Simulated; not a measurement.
## Electronic structure of Zn₄HO₄ (slab) in real space

Input

```
crystal:
  lattice:
    - [3.1873336251, 0.0, 0.0]
    - [-1.5936668126, 2.7603118897, 0.0]
    - [0.0, 0.0, 23.6871766474]
  atoms:
    - { symbol: O, position: [0.3333333333, 0.6666666667, 0.1688677405] }
    - { symbol: Zn, position: [0.6666666667, 0.3333333333, 0.1953153449] }
    - { symbol: O, position: [0.6666666667, 0.3333333333, 0.2776361956] }
    - { symbol: Zn, position: [0.3333333333, 0.6666666667, 0.3040838] }
    - { symbol: O, position: [0.3333333333, 0.6666666667, 0.3900077075] }
    - { symbol: Zn, position: [0.6666666667, 0.3333333333, 0.4102106352] }
    - { symbol: O, position: [0.6666666667, 0.3333333333, 0.4989401734] }
    - { symbol: Zn, position: [0.3333333333, 0.6666666667, 0.514505246] }
    - { symbol: H, position: [0.3333333333, 1.1666666667, 0.5269757192], spin: 1.0 }
basis:
  ecutwfc: 420
kpoints:
  mp_grid: { grid: [9, 9, 1] }
hamiltonian:
  xc: lda
  pseudopotentials: { kind: paw, paw: { folder: soft_1 } }
scf:
  occupations: { method: gaussian, width: 0.05 }
output:
  forces: true
  eigenvalues: true
  populations: true
  write_density: true
  write_potential: true
  elf: true
  volumetric_format: npy
magnetization:
  spin_polarized: true
relax:
  adjacent_minimum: "off"
  f_tol: 0.025
  max_steps: 16
  constraints: [{ sites: [0, 1, 2, 3, 4, 5, 6, 7] }, { sites: [8], fix: xy }]
efield:
  axis: 3
  dipole_correction: true
  ramp_width: 0.04
```

Command:

```sh
dft run input.yaml --threads 4 --pin off --max-ram 12288MiB --backend cpu --events-out ev --progress --plain --runs-dir out
```

The fields are those of the run's last geometry, not of the input's.

A point of a scan over the structure, not its minimum; not relaxed (largest force 2.0 eV/Å); the SCF solution may not be the lowest one; PAW files of the earlier set (soft_1); the program warned that a starting moment wasn't kept; spin-polarised.

Level of theory: DFT LDA, scalar-relativistic, plane waves, PAW.

In a PAW calculation such maps are meaningful between the atoms, not at the nuclei.

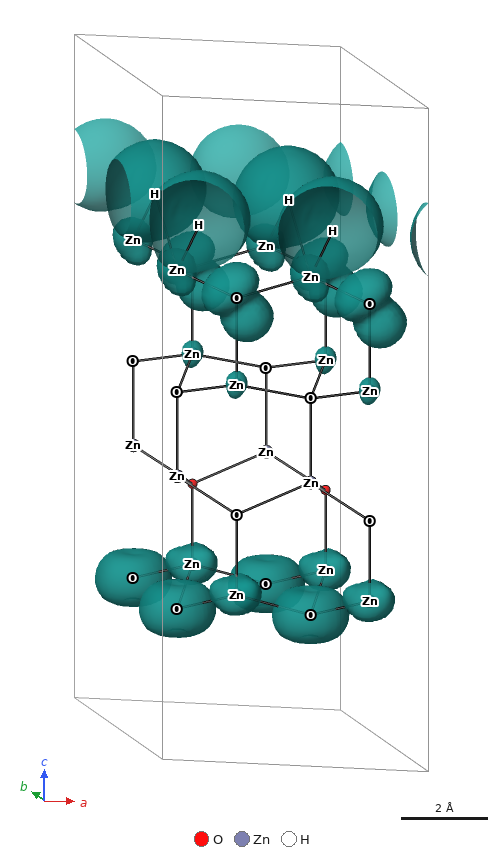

Figure 1. Isosurface of the spin density at +0.01 e/Å³ (teal), seen slightly off an axis. Sticks mark near contacts.

Where is the spin, and how is it ordered?

Answer. The largest spin moments sit on H: +0.4 μB in one cell of 9 atoms, with smaller moments on other sites: O (up to +0.11 μB): with much of the spin spread outside that site. The cell of the calculation (9 atoms) carries 0.8 μB of net spin moment.

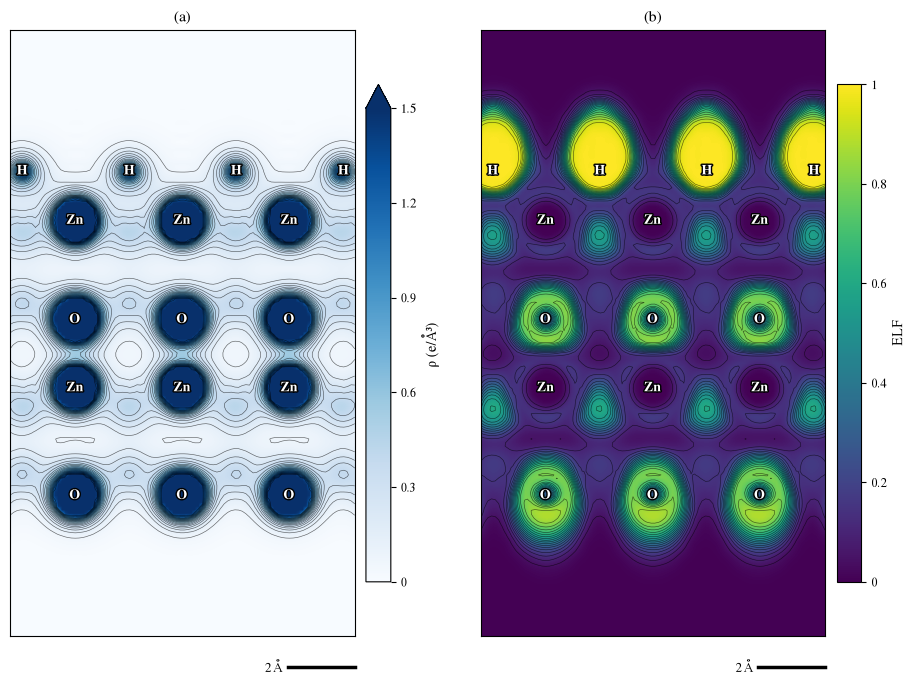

Figure 2. (a) valence charge density (pseudo); (b) electron localisation function on the (100) plane of the calculation cell, a cut from vacuum to vacuum.

What does the map show?

Answer. The section cuts through O, Zn and H sites. Atoms just off the plane (Zn, 0.9 Å away and O, 0.9 Å away) can leave unmarked features too. Zn–H (2.17 Å): ρ at the midpoint is about 0.26 e/Å³; the ELF climbs to about 1 towards the hydrogen. Zn–O (2.04 Å): ρ is about 0.56 e/Å³ halfway; the ELF peaks at about 0.85 in the valence shell of O, 0.6 Å from its nucleus, and is about 0.20 at the midpoint; no localised pair shows between them. The density dies away to nearly zero in the vacuum. The ELF also peaks beside O, away from the bonds: non-bonding electrons, paired or unpaired.

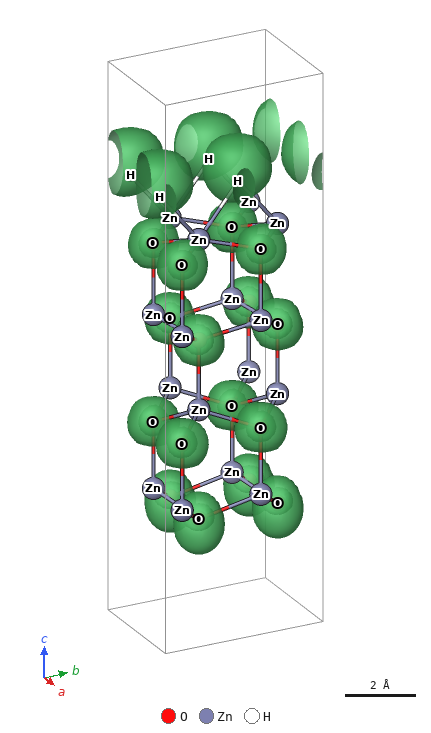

Figure 3. Isosurface of the ELF at 0.75 (green), seen slightly off an axis. Core shells and regions of very low density are left out. Sticks mark near contacts.

Where are the electrons localised?

Answer. The ELF exceeds this value in one region around a hydrogen nucleus and four regions wrapped around O (the valence shell of each), counted in one cell of 9 atoms. Counts are for one cell; the picture repeats the cell along the surface. Profiles from the grid: Zn–O (1.88 Å): the ELF peaks at about 0.85 in the valence shell of O, 0.6 Å from its nucleus, and is about 0.25 at the midpoint: no shared electron pair shows on this line.

Run time: the LDA relaxation behind this (9 atoms in its input) took 14 min of wall time on 4 threads of Arm Neoverse N1, with a peak memory of 1.3 GiB. The host was shared, and the program was a development build.
